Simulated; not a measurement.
# Single-point calculation of CuNi

CuNi (2 atoms in the cell), computed with DFT, PBE, PAW with the program's default frozen-core files, scalar-relativistic, spin-polarised.

The structure derives from a Materials Project entry. It belongs to a series of runs on one base structure; here: collinear moments without spin-orbit coupling, PAW files.

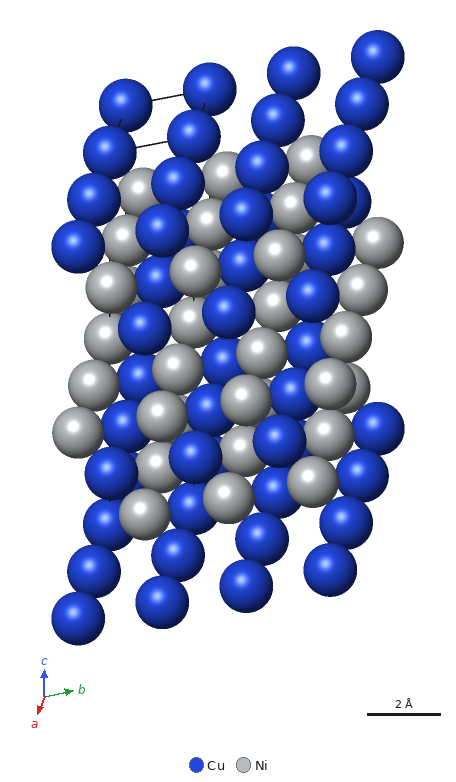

*The input geometry (spheres-only view of the cell 3 times as large as that of the calculation, set on its symmetry axes, repeated 3 × 3 × 1, seen at an oblique angle).*

Input file
```yaml
crystal:
  lattice:
    - [1.2389857026, 0.7153287289, 4.0715166638]
    - [-1.2389857026, 0.7153287289, 4.0715166638]
    - [0.0, -1.4306574578, 4.0715166638]
  atoms:
    - { symbol: Cu, position: [0.0, 0.0, 0.0], spin: 0.7 }
    - { symbol: Ni, position: [0.5, 0.5, 0.5], spin: 1.5 }
magnetization:
  spin_polarized: true
kpoints:
  mp_grid: { grid: [12, 12, 12] }
scf:
  occupations: { method: fermi_dirac, width: 0.05 }
  lower_state_search: "off"
hamiltonian:
  xc: pbe
  pseudopotentials: { kind: paw }
output:
  forces: true
  stress: true
  eigenvalues: true
```

Run as:
```bash
dft run input.yaml --threads 3 --pin off --max-ram 6144MiB --backend cpu --events-out ev --progress --plain --runs-dir out
```

Log
```
basis.fft_grid_basis auto: the FFT boxes are laid along the combinations [[1, 0, -1], [0, 1, -1], [0, 0, 1]] of the cell's own vectors, 2.478, 2.478 and 4.316 Å long. The dense box has 18×18×30 points. Along the cell's own vectors, as sized, it would have 30×30×30, 2.78 times as many. Of the 12 symmetry operations that the crystal satisfies within crystal.symmetry.tolerance (time reversal apart; of a slab, those that keep its plane) the dense box along the cell's own vectors carries 12, and the one as laid loses 8 of those. basis.fft_grid_basis: typed keeps the cell's own vectors: state it where this run's energies or levels are differenced outside the engine with another run's, or held beside a run that keeps those vectors.
Engine: dft, aarch64-unknown-linux-gnu
Pseudopotentials: kind: paw
Pseudopotential: Cu, paw, valence charge 19, recommended cutoff 420 eV (normal), Cu.paw
Pseudopotential: Ni, paw, valence charge 18, recommended cutoff 420 eV (normal), Ni.paw
Functional definition: PBE
  parameter kappa = 0.804
  parameter beta = 0.06672455060314922
  exchange = pbe_x(kappa = kappa, mu = beta*pi^2/3)
  correlation = pbe_c(beta = beta)
Crystal: 2 atoms, lattice volume = 21.651 Å³
Basis set: ecut = 420 eV, 391 PW (Γ), FFT grids on a1−a3, a2−a3, a3, exchange–correlation on 36×36×60 points (8 copies of the dense FFT grid, shifted against one another)
Bands: 24, of which v1, the nominal top of the filled ones, is band 19 counted from 1 (18 counted from 0)
Symmetry: 12 space group operations
Space group: R-3m (ITA 166), of the structure as read, at distance tolerance 2.8e-5 Å
Magnetic group: BNS 166.97 (UNI 1327), of the structure as read, at distance tolerance 2.8e-5 Å
k-points: 189 of 1728
Non-local potential: Cu, projectors of the file, l = 0: 3, l = 1: 2, l = 2: 3, l = 3: 1
Non-local potential: Ni, projectors of the file, l = 0: 3, l = 1: 2, l = 2: 3, l = 3: 1
PAW form: soft (Blöchl's): semilocal exchange-correlation on the pseudo side does not see the compensation charge
PAW one-centre angular grid: Cu, 590 points (default); XC on 64 Gauss nodes
PAW one-centre angular grid: Ni, 590 points (default); XC on 64 Gauss nodes
Initial density: superposition of atomic densities (chi_scale 0.1, normalization cell)
Starting moments: Σ|m| = 2.2 μB on 2 of 2 sites
Initial wavefunctions: pseudopotential atomic-orbital guess
Functional: x = pbe(κ = 0.804, μ = 0.2195149727645171), c = pbe(β = 0.06672455060314922)
SCF iter   1: F=—  HF=-12469.983008 eV  |F-HF|=—  |Δ(HF+E_count)|=         —  Δρ=3.86e-1 (↑2.69e-1 ↓3.86e-1)  dr2=7.15e1  dr2_m=3.47e0  M=0.707 μB ∫|m|=0.794 μB  β_m=0.30  ethr=3.10e-3  ⟨swp⟩=5.6  Hψ=34219  notcnv=0
preconditioner: auto → none  [metal: Δε(μ)=0.003 eV  Ē_g=12.098 eV  σ=0.050 eV  W_gap=0.02  n_scr=8 (ndim 8)  ℏωp=36.6 eV  f_vac=0.000  D(μ)=2.96/eV (n_scr^D=36)  sad-step TF]
SCF iter   2: F=—  HF=-12467.944962 eV  |F-HF|=—  |Δ(HF+E_count)|=    2.04e0  Δρ=2.14e-1 (↑1.54e-1 ↓2.14e-1)  dr2=1.38e1  dr2_m=1.00e0  M=0.797 μB ∫|m|=0.906 μB  β_m=0.30  ethr=3.10e-3  ⟨swp⟩=3.5  Hψ=26988  notcnv=0  defer=189
SCF iter   3: F=—  HF=-12464.936210 eV  |F-HF|=—  |Δ(HF+E_count)|=    3.01e0  Δρ=9.08e-2 (↑3.88e-2 ↓9.08e-2)  dr2=5.39e-1  dr2_m=7.66e-1  M=0.504 μB ∫|m|=0.638 μB  β_m=0.30  ethr=3.10e-3  ⟨swp⟩=3.1  Hψ=21606  notcnv=0  defer=213
SCF iter   4: F=—  HF=-12464.784222 eV  |F-HF|=—  |Δ(HF+E_count)|=   1.52e-1  Δρ=4.86e-2 (↑4.86e-2 ↓3.80e-2)  dr2=7.05e-2  dr2_m=3.40e-1  M=0.550 μB ∫|m|=0.666 μB  β_m=0.30  ethr=1.46e-3  ⟨swp⟩=2.1  Hψ=17388  notcnv=0  defer=291
SCF iter   5: F=—  HF=-12464.777600 eV  |F-HF|=—  |Δ(HF+E_count)|=   6.62e-3  Δρ=3.62e-2 (↑3.62e-2 ↓3.57e-2)  dr2=6.82e-2  dr2_m=2.41e-1  M=0.476 μB ∫|m|=0.596 μB  β_m=0.30  ethr=1.91e-4  ⟨swp⟩=2.6  Hψ=15747  notcnv=0  defer=290
SCF iter   6: F=—  HF=-12464.808445 eV  |F-HF|=—  |Δ(HF+E_count)|=   3.08e-2  Δρ=3.03e-2 (↑2.49e-2 ↓3.03e-2)  dr2=8.78e-2  dr2_m=1.27e-1  M=0.476 μB ∫|m|=0.588 μB  β_m=0.30  ethr=1.84e-4  ⟨swp⟩=2.1  Hψ=14585  notcnv=0  defer=290
SCF iter   7: F=—  HF=-12464.819167 eV  |F-HF|=—  |Δ(HF+E_count)|=   1.07e-2  Δρ=2.46e-2 (↑1.98e-2 ↓2.46e-2)  dr2=3.44e-2  dr2_m=8.82e-2  M=0.436 μB ∫|m|=0.547 μB  β_m=0.30  ethr=1.84e-4  ⟨swp⟩=2.0  Hψ=13435  notcnv=0  defer=280
Mixer restart at iter 7: flushing history
spin-set hold released at iteration 7 (site moments contracting): the magnetisation degrees of freedom join the quasi-Newton model from the next iteration; the mixer history was flushed
SCF iter   8: F=—  HF=-12464.834298 eV  |F-HF|=—  |Δ(HF+E_count)|=   1.51e-2  Δρ=2.69e-2 (↑1.82e-2 ↓2.69e-2)  dr2=1.09e-1  dr2_m=7.65e-2  M=0.383 μB ∫|m|=0.493 μB  β_m=0.40  ethr=9.30e-5  ⟨swp⟩=2.2  Hψ=14090  notcnv=0  defer=280
SCF iter   9: F=—  HF=-12464.899688 eV  |F-HF|=—  |Δ(HF+E_count)|=   6.54e-2  Δρ=3.63e-2 (↑3.63e-2 ↓3.42e-2)  dr2=7.95e-1  dr2_m=2.44e-2  M=0.420 μB ∫|m|=0.514 μB  β_m=0.09  ethr=9.30e-5  ⟨swp⟩=3.2  Hψ=20293  notcnv=0  defer=288  recentre
SCF iter  10: F=—  HF=-12464.830110 eV  |F-HF|=—  |Δ(HF+E_count)|=   6.96e-2  Δρ=1.64e-2 (↑1.23e-2 ↓1.64e-2)  dr2=2.97e-3  dr2_m=4.04e-2  M=0.364 μB ∫|m|=0.467 μB  β_m=0.11  ethr=9.30e-5  ⟨swp⟩=2.9  Hψ=16534  notcnv=0  defer=283
SCF iter  11: F=—  HF=-12464.836891 eV  |F-HF|=—  |Δ(HF+E_count)|=   6.78e-3  Δρ=9.87e-3 (↑9.16e-3 ↓9.87e-3)  dr2=2.15e-4  dr2_m=1.79e-2  M=0.287 μB ∫|m|=0.380 μB  β_m=0.60  ethr=8.02e-6  ⟨swp⟩=1.5  Hψ=14058  notcnv=0  defer=278
SCF iter  12: F=—  HF=-12464.845666 eV  |F-HF|=—  |Δ(HF+E_count)|=   8.78e-3  Δρ=1.22e-2 (↑4.19e-3 ↓1.22e-2)  dr2=2.97e-2  dr2_m=7.81e-3  M=0.170 μB ∫|m|=0.246 μB  β_m=0.60  ethr=5.81e-7  ⟨swp⟩=2.4  Hψ=18066  notcnv=0  defer=278
SCF iter  13: F=—  HF=-12464.846529 eV  |F-HF|=—  |Δ(HF+E_count)|=   8.63e-4  Δρ=2.62e-3 (↑2.62e-3 ↓2.60e-3)  dr2=1.43e-4  dr2_m=1.32e-3  M=0.083 μB ∫|m|=0.121 μB  β_m=0.64  ethr=5.81e-7  ⟨swp⟩=2.2  Hψ=17871  notcnv=0  defer=279
SCF iter  14: F=—  HF=-12464.847244 eV  |F-HF|=—  |Δ(HF+E_count)|=   7.14e-4  Δρ=1.45e-3 (↑1.45e-3 ↓1.30e-3)  dr2=4.80e-4  dr2_m=2.35e-4  M=0.023 μB ∫|m|=0.034 μB  β_m=0.82  ethr=3.85e-7  ⟨swp⟩=2.0  Hψ=17166  notcnv=0  defer=279
SCF iter  15: F=—  HF=-12464.847418 eV  |F-HF|=—  |Δ(HF+E_count)|=   1.74e-4  Δρ=8.11e-4 (↑7.23e-4 ↓8.11e-4)  dr2=1.41e-4  dr2_m=8.83e-6  M=0.002 μB ∫|m|=0.003 μB  β_m=0.74  ethr=3.85e-7  ⟨swp⟩=2.0  Hψ=14472  notcnv=0  defer=278
SCF iter  16: F=—  HF=-12464.847371 eV  |F-HF|=—  |Δ(HF+E_count)|=   4.69e-5  Δρ=1.48e-4 (↑1.46e-4 ↓1.48e-4)  dr2=8.35e-6  dr2_m=1.23e-6  M=-0.001 μB ∫|m|=0.002 μB  β_m=0.76  ethr=3.82e-7  ⟨swp⟩=2.1  Hψ=12000  notcnv=0  defer=278
SCF iter  17: F=—  HF=-12464.847373 eV  |F-HF|=—  |Δ(HF+E_count)|=   2.43e-6  Δρ=1.86e-4 (↑1.86e-4 ↓1.73e-4)  dr2=1.55e-5  dr2_m=6.72e-8  M=0.001 μB ∫|m|=0.001 μB  β_m=0.76  ethr=2.26e-8  ⟨swp⟩=2.1  Hψ=14658  notcnv=0  defer=278
SCF iter  18: F=—  HF=-12464.847370 eV  |F-HF|=—  |Δ(HF+E_count)|=   2.91e-6  Δρ=4.04e-5 (↑2.11e-5 ↓4.04e-5)  dr2=2.08e-7  dr2_m=1.21e-7  M=0.000 μB ∫|m|=0.001 μB  β_m=0.79  ethr=2.26e-8  ⟨swp⟩=2.0  Hψ=12453  notcnv=0  defer=278
iter 19 did not close the SCF: its close was put off for a magnetic moment that had not settled (scf_convergence_deferred on its scf_iter line)
SCF iter  19: F=-12464.847370 eV  HF=-12464.847370 eV  |F-HF|=3.12e-8  |Δ(HF+E_count)|=   6.30e-8  Δρ=8.51e-6 (↑5.67e-6 ↓8.51e-6)  dr2=3.45e-8  dr2_m=1.63e-9  M=0.000 μB ∫|m|=0.000 μB  β_m=0.81  ethr=2.70e-10  ⟨swp⟩=7.7  Hψ=40078  notcnv=0
iter 20 did not close the SCF: its close was put off for a magnetic moment that had not settled (scf_convergence_deferred on its scf_iter line)
SCF iter  20: F=-12464.847370 eV  HF=-12464.847370 eV  |F-HF|=7.70e-9  |Δ(HF+E_count)|=  4.20e-10  Δρ=3.85e-6 (↑3.85e-6 ↓2.43e-6)  dr2=8.66e-9  dr2_m=3.84e-10  M=0.000 μB ∫|m|=0.000 μB  β_m=0.67  ethr=9.32e-11  ⟨swp⟩=2.0  Hψ=26014  notcnv=0
iter 21 did not close the SCF: its close was put off for a magnetic moment that had not settled (scf_convergence_deferred on its scf_iter line)
SCF iter  21: F=-12464.847370 eV  HF=-12464.847370 eV  |F-HF|=2.67e-10  |Δ(HF+E_count)|=  5.35e-10  Δρ=8.68e-7 (↑8.68e-7 ↓7.16e-7)  dr2=3.29e-10  dr2_m=4.13e-11  M=0.000 μB ∫|m|=0.000 μB  β_m=0.79  ethr=2.34e-11  ⟨swp⟩=1.9  Hψ=20490  notcnv=0
SCF iter  22: F=-12464.847370 eV  HF=-12464.847370 eV  |F-HF|=9.28e-11  |Δ(HF+E_count)|=  4.37e-11  Δρ=4.22e-7 (↑4.22e-7 ↓4.18e-7)  dr2=8.97e-11  dr2_m=4.89e-12  M=-0.000 μB ∫|m|=0.000 μB  ethr=1.00e-12  ⟨swp⟩=1.0  Hψ=21000  notcnv=0
WARN: the starting moments were not kept: the SCF closed with an absolute magnetisation of 7.2e-6 μB, where they sum to 2.2 μB in size (2 sites). That is at most 0.1 of that sum. Measured as dr2_m measures the in/out step, that magnetisation stands 1.0e-10 eV from none, at or under the dr2_threshold of 1.0e-7 eV: it is no larger than a step whose dr2_m would equal this threshold. The system may hold no moment; this SCF shows only that its start led to no more than that. To try another start: raise the starting moments (crystal.atoms[].spin, magnetization.per_species, magnetization.initial_magnetization, or on a non-collinear deck that types none of these the spinor_matrix: blocks that start its atoms; where the total moment is fixed, keep their sum and leave initial_magnetization as it is; typed ones take the place of any that the run laid by itself, positive ones on a crystal's lanthanoids without a Hubbard term where scf.initial_density.shell_occupations: [] is typed) or, if the notice of its spin-set hold's release reads "site moments contracting" or "site moments show no strong build", lengthen the hold (scf.mixing.spin_hold: { on: { confirm: 4 } }). Each may lead to a state that holds a moment. A second SCF, from the converged charge density, with the starting moments and any scf.initial_density.shell_occupations laid on it anew, would have followed, and was not run: the deck does not ask for one (magnetization.retry_lost_moments is false, the default). To let it run, set magnetization.retry_lost_moments: true and run the deck again, where that key's refused combinations let it; where memory then withholds it, that run's warning says so.
SCF 1 converged in 22 iterations: F = -12464.847370 eV  dr2 = 8.97e-11
  greatest PAW one-centre occupation: 1.001 electrons in one spin orbital (limit 2), on the Ni atom at site 1 (counted from 0), in its partial waves of l = 1
```

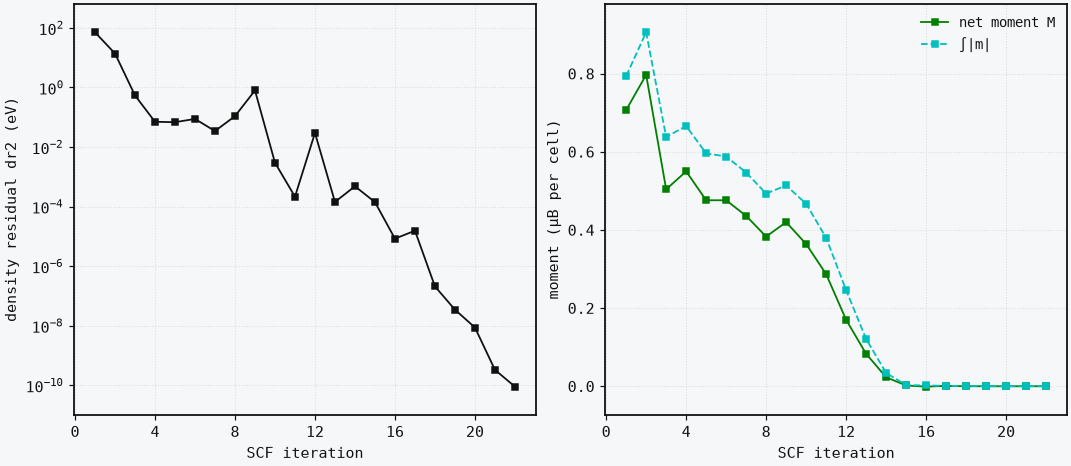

*Convergence of the self-consistent field: density residual dr2 and magnetic moment against the SCF iteration.*

The residual falls unevenly and jumps up by a factor of two or more 4 times on the way down. The net moment goes from 0.7 to 0.0 μB per cell, and ∫|m| falls to zero.

```
SCF converged after 22 iterations
Magnetization: -0.0000 μB (18.5000 up, 18.5000 down)
Absolute magnetization: 0.0000 μB (∫|ρ↑−ρ↓|, with the PAW one-centre terms)
Spin contamination: 0.0000 ħ² per cell (⟨S²⟩ above its minimum at these occupations)
Per-site moments (μB) at R_I (Å): [(1.30664257532051e-7, 1.022163204631991), (-5.439750792528114e-6, 1.022163204631991)]
Free energy (F): -12464.847370 eV
Harris-Foulkes:  -12464.847370 eV  (|F-HF|=9.28e-11)
Internal energy: -12464.835674 eV  (E = F + TS)
E sigma→0 (E₀):  -12464.841522 eV
Entropy (-TS):   -0.011696 eV (-5.848 meV/atom)
Fermi energy:    18.279325 eV
--- Per-component energies (eV) ---
  E_band       = -606.989836
  E_kinetic    = 584.280072
  E_local      = -7327.576360  (includes V_loc(G=0)·N_el)
  E_nonlocal   = 1025.652352
  E_hartree    = 3156.865864
  E_xc         = -175.191038
  E_vxc        = -226.060453  (∫ρ·V_xc dr)
  E_paw        = -3292.578861  (= ΣΔE_a)
  E_vpaw       = -977.018120  (= ΣTr[D̂ρ^β])
  E_aug_tail   = 0.000903  (compensation charges beyond the density's cutoff)
  E_ewald      = -6436.288606
  E_smearing   = -0.011696  (= −TS)
  E_closure    = 0.000000  (closes the sum)
  Σ components = -12464.847370   (vs F -12464.847370, Δ=0.00e0)
--- Forces (eV/Å), atoms counted from 1 ---
  atom   1  Cu     0.00000000     0.00000000     0.00000000
  atom   2  Ni    -0.00000000     0.00000000     0.00000000
  max |Σ_I F_I| component: 3.79e-29 eV/Å
--- Stress (GPa, compression-positive) ---
        8.223122       0.000000      -0.000000
        0.000000       8.223122       0.000000
        0.000000       0.000000       8.899435
  P = ⅓ Tr σ = 8.4486 GPa (84.486 kbar)
--- Band table (eV; the first three rows and the last of 378) ---
  k-point 0 ↑: bands = ["-94.2385", "-84.6057", "-51.6132", "-51.5441", "-51.5441", "-44.9779", "-44.9779", "-44.8685", "8.8578", "13.3236", "15.3631", "15.3631", "15.9432", "15.9432", "15.9507", "16.9447", "16.9447", "17.5874", "18.0126", "18.0126", "23.5359", "40.4528", "41.8875", "42.5673"]
  k-point 1 ↑: bands = ["-94.2376", "-84.6041", "-51.6122", "-51.5521", "-51.5461", "-44.9899", "-44.9808", "-44.8670", "9.1071", "13.4704", "15.2914", "15.4508", "15.7580", "15.9680", "16.0075", "16.7319", "17.0079", "17.1093", "17.9796", "18.9520", "23.6352", "38.6242", "41.0729", "41.2410"]
  k-point 2 ↑: bands = ["-94.2350", "-84.5997", "-51.6094", "-51.5736", "-51.5515", "-45.0224", "-44.9889", "-44.8630", "9.8353", "13.8575", "15.0999", "15.3305", "15.6944", "16.0180", "16.0629", "16.4203", "16.8691", "17.2098", "17.8876", "20.2404", "24.0154", "34.6968", "38.2800", "39.3894"]
  k-point 188 ↓: bands = ["-94.2385", "-84.6058", "-51.6123", "-51.5441", "-51.5441", "-44.9780", "-44.9780", "-44.8702", "10.8396", "11.3774", "15.0185", "15.4505", "15.4505", "16.0785", "16.3329", "16.3329", "16.6234", "16.6234", "17.7773", "17.7773", "32.0327", "32.3368", "41.9265", "42.0733"]
```

Key numbers

| quantity | value |
| --- | --- |
| outcome | converged |
| space group (tolerance 0.01 Å) | R-3m (166) |
| electrons treated | 37 |
| free energy | −12464.8474 eV |
| Fermi energy | 18.279 eV |
| net moment of the cell | 0.00 μB |
| integrated absolute moment | 0.00 μB |
| pressure | 8.45 GPa |
| largest force (length of the vector) | under 0.001 eV/Å |
| hardware | 3 threads of Arm Neoverse V2, 24 GiB of memory available, shared host |
| wall time | 12 s (CPU time 25 s) |
| peak memory | 0.43 GiB |

Remarks

The program warns: some starting moments were not kept. The cell is under a pressure of 8.4 GPa at this level, so it is not at its equilibrium volume.
